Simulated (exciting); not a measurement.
## Energy of BP along an even scaling of the cell

System: BP (2 atoms in the cell).
Method: Kohn-Sham DFT of a periodic cell, PBE, all-electron LAPW+lo, shipped species files, no spin polarisation (exciting sodium).

The 7 runs differ only in the geometry, by an even scaling of the cell at fixed fractional positions. The structure derives from an entry of the Crystallography Open Database.

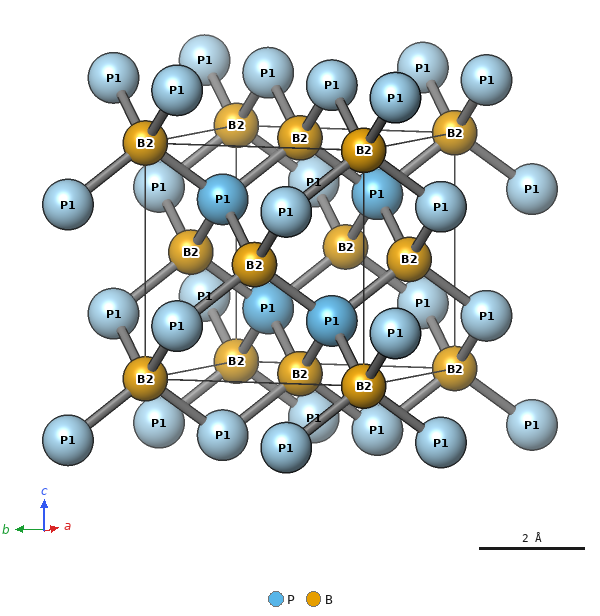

Figure 1. The structure of run 4 (ball-and-stick view of the cell 4 times as large as that of the calculation, set on its symmetry axes, seen at an oblique angle; neighbours outside the cell are drawn fainter; atoms are numbered from 1 in the order of the input).

**Input of run 4**
```
<input>
  <title>BP</title>
  <structure speciespath="./" tshift="false">
    <crystal scale="1">
      <basevect>0.000000000000 4.287788576776 4.287788576776</basevect>
      <basevect>4.287788576776 0.000000000000 4.287788576776</basevect>
      <basevect>4.287788576776 4.287788576776 0.000000000000</basevect>
    </crystal>
    <species speciesfile="P.xml" rmt="2">
      <atom coord="0.750000000000 0.750000000000 0.750000000000"/>
    </species>
    <species speciesfile="B.xml" rmt="1.45">
      <atom coord="0.000000000000 0.000000000000 0.000000000000"/>
    </species>
  </structure>
  <groundstate do="fromscratch" ngridk="10 10 10" rgkmax="7" gmaxvr="14" lmaxapw="10" lmaxmat="10" lmaxvr="8" xctype="GGA_PBE" stype="Fermi Dirac" swidth="0.00183747" nempty="10" ValenceRelativity="iora*" epsengy="1e-05" epspot="1e-05" maxscl="60" tforce="true" outputlevel="normal"/>
</input>
```

Command:
```bash
OMP_NUM_THREADS=1 exciting_smp
```

Lattice vectors (Å) and fractional positions of run 4:
```
   0.000000    2.269000    2.269000
   2.269000    0.000000    2.269000
   2.269000    2.269000    0.000000
P   0.750000  0.750000  0.750000
B   0.000000  0.000000  0.000000
```

Run 6 has the same physical settings and fractional positions; its lattice vectors (Å) are:
```
   0.000000    2.298859    2.298859
   2.298859    0.000000    2.298859
   2.298859    2.298859    0.000000
```

**Results, with one run withheld**

| run | volume per atom (Å³) | free energy per atom, from the lowest run given (meV) | gap on the mesh (eV) |
| --- | --- | --- | --- |
| 1 | 10.981 | 28.90 | 1.16 |
| 2 | 11.214 | 13.57 | 1.19 |
| 3 | 11.448 | 4.11 | 1.22 |
| 4 | 11.682 | 0.00 | 1.25 |
| 5 | 11.915 | 0.74 | 1.27 |
| 6 | 12.149 | ? | ? |
| 7 | 12.383 | 15.07 | 1.32 |

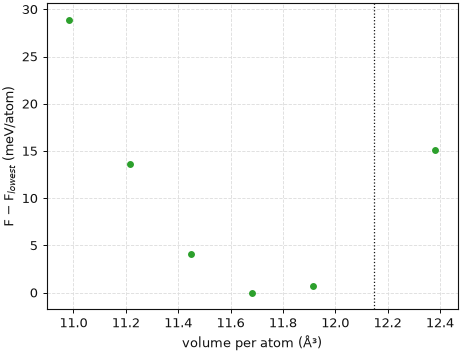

Figure 2. Free energy per atom of the runs given; the dotted line marks run 6.

What should run 6 give?

A cubic polynomial in V^(−2/3) (the Birch–Murnaghan form), fitted to the 6 runs given, misses them by at most 0.01 meV per atom. With x = V^(−2/3) − 0.19527 Å⁻², it reads F = 1.0192 + 1355.9 x + 3.572e+05 x² − 91667 x³ (meV per atom). At run 6 it gives 5.90 meV per atom, and the run itself gives 5.90. The fit has its minimum at 11.760 Å³ per atom, where V d²F/dV² gives 162 GPa: the bulk modulus at this level, since symmetry fixes the shape and the positions. The gap on the mesh goes, without turning, from 1.16 eV in run 1 to 1.32 eV in run 7; run 6 has 1.30 eV. These are gaps of this functional on this mesh, which can miss the band edges; they aren't the measured gap.

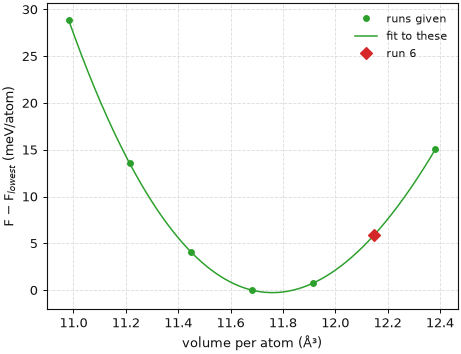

Figure 3. The fit and the withheld run.

**Some lines of the output (run 6)**
```
[...]
 Fermi energy                               :         0.30077953
 Estimated fundamental gap                  :         0.04777534
 Absolute change in total energy   (target) :  0.996693E-04  ( 0.100000E-04)
 Total energy                               :      -366.97969641
 Fermi energy                               :         0.30077952
 Estimated fundamental gap                  :         0.04777532
 Absolute change in total energy   (target) :  0.257853E-04  ( 0.100000E-04)
 Total energy                               :      -366.97969430
 Fermi energy                               :         0.30077950
 Absolute change in total energy   (target) :  0.210611E-05  ( 0.100000E-04)
 Total energy                               :      -366.97969339
 Fermi energy                               :         0.30077951
 Absolute change in total energy   (target) :  0.907289E-06  ( 0.100000E-04)
 Total energy                               :      -366.97969380
```

Wall times with 2 atoms in the input: PBE single point, 4.6 min; PBE equation of state (6 runs), 3.9 to 8.2 min each. They ran on one thread of Arm Neoverse N1. This isn't a like-for-like benchmark. The hosts were shared with other jobs.
